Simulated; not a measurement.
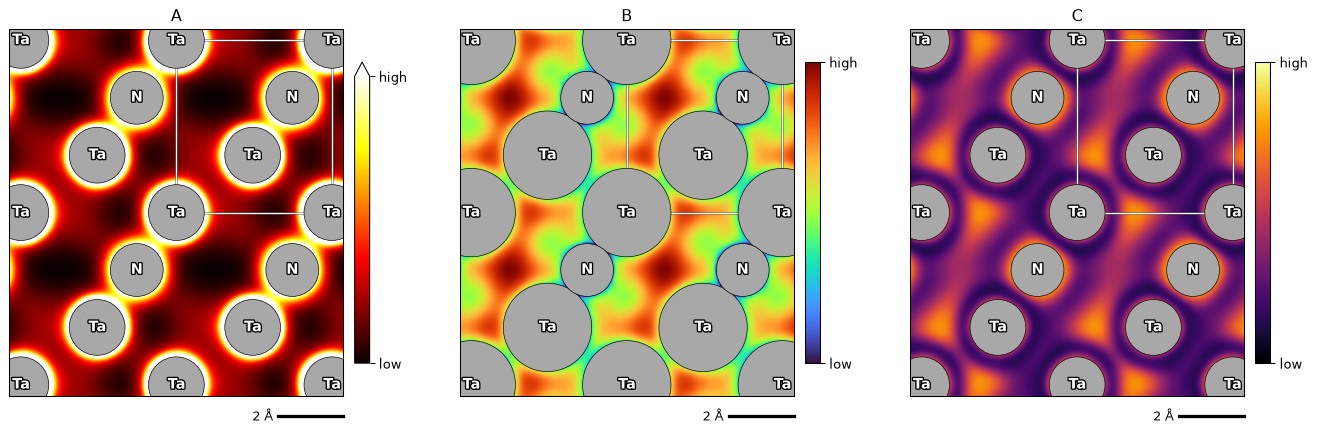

Ta2N: 3 fields on the (110) plane of the conventional cell, with unlabelled colour scales. Grey discs cover the atomic cores.

Space group P-3m1; a cell that goes back to a database of computed crystals (as listed there, or changed since), not necessarily the ambient phase; computed pressure about 10 GPa in this cell.

Level of theory: Kohn-Sham DFT of a periodic cell, PBEsol, built-in PAW.

```xyz
3
Lattice="3.0493 0.0000 0.0000 -1.5247 2.6408 0.0000 0.0000 0.0000 4.7704" Properties=species:S:1:pos:R:3 pbc="T T T"
Ta    0.0000    1.7605    1.2151
Ta    1.5247    0.8803    3.5554
N     0.0000    0.0000    0.0000
```

Match the panels to the quantities (electron localisation function, electrostatic potential energy of an electron and valence pseudo-density).

Panel A: valence pseudo-density. Panel B: electrostatic potential energy of an electron (low next to the atoms, rising into the space between them). Panel C: electron localisation function. From the grid: Ta–Ta (2.93 Å): ρ is about 0.3 e/Å³ halfway; the ELF is about 0.35 at the midpoint.

Cost: a run of the PBEsol single point behind this (3 atoms in its input) took 2.6 s on one thread of Intel Xeon at 2.3 GHz, with a peak memory of 0.38 GiB. The command was `dft run input.yaml --threads 1 --pin off --max-ram 3584MiB --backend cpu --events-out ev --progress --plain --runs-dir out`. The host was shared, so the time is rough. The program was a development build.
